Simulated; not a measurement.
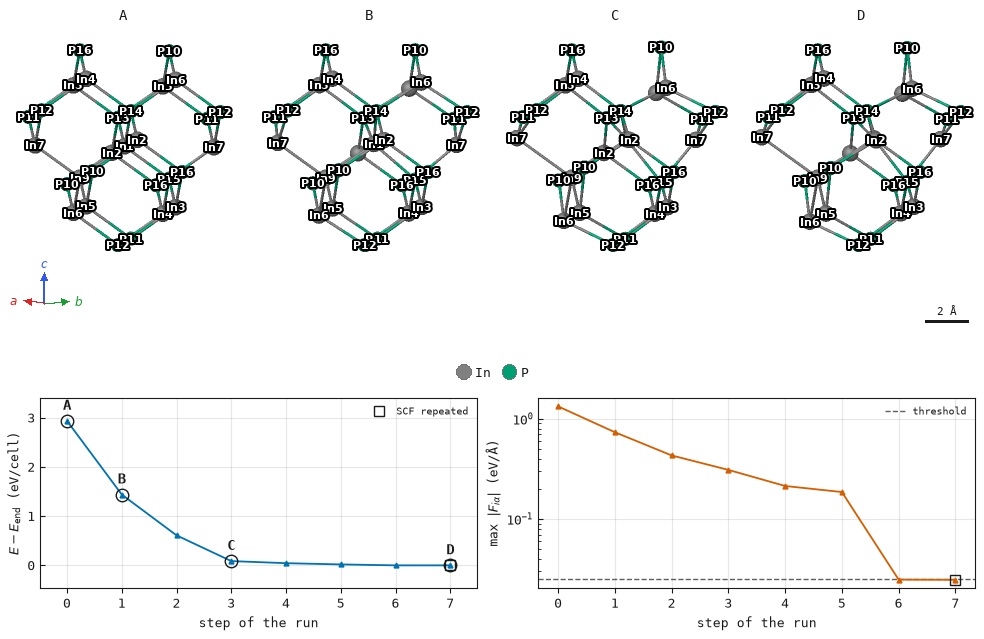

Frames of a relaxation of a defect cell of composition In9P7 (coarse preliminary run), marked on the history of the run. The picture is a ball-and-stick view of the atoms within 5.0 Å of the atom that moves most (axes of the conventional cell (4 times the calculation's cell) (origin shifted)), seen from a free direction. Lengths and directions refer to the drawn axes.

Case: In on a P site (d), charge +0, atoms relaxed at the host's cell.

Theory: DFT PBE, scalar-relativistic, plane waves, PAW. Set-up: plane-wave cutoff 420 eV; k-point mesh 1 × 1 × 1; occupations gaussian; smearing width 0.02 eV; no spin polarisation; atoms relaxed in a fixed cell; force threshold 0.025 eV/Å; at most 45 steps.

### Describe the path.

After 6 accepted moves (7 points after the start) the energy has fallen by 2.937 eV per cell of the calculation. The largest force component goes from 1.3 to 0.025 eV/Å. 1 step only repeated the SCF at the same geometry. The largest moves, 0.65 Å, are those of In1, In5, In6 and In7. In1 goes along [−1 1 1]. By element the largest moves are In 0.65 Å, P 0.15 Å. The cell doesn't change. Near-neighbour distances that change, for instance: In1–In9 2.581 → 3.232 Å, In2–P10 2.581 → 2.512 Å, In2–P16 2.581 → 2.544 Å, In1–P13 2.581 → 2.558 Å. Among the angles between lasting bonds that change: In1–P15–In7 109.5° → 76.0°, In9–In1–P13 109.5° → 92.7°, P13–In1–P14 109.5° → 119.8°. The run took 25 s on 4 threads of Intel(R) Xeon(R) Processor @ 2.70GHz, on a shared host, peak memory 0.57 GiB. From step 0 to 1: In atoms move most (0.19 Å), energy −1.498 eV per cell of the calculation. From step 1 to 3: In atoms move most (0.39 Å), energy −1.352 eV per cell of the calculation. From step 3 to 7: In atoms move most (0.07 Å), energy −86.8 meV per cell of the calculation.

Limits of the set-up: the k-point mesh may be coarse for a cell with partly filled bands; the periodic images lie only 8.4 Å apart, so the values are limited by the cell's size.
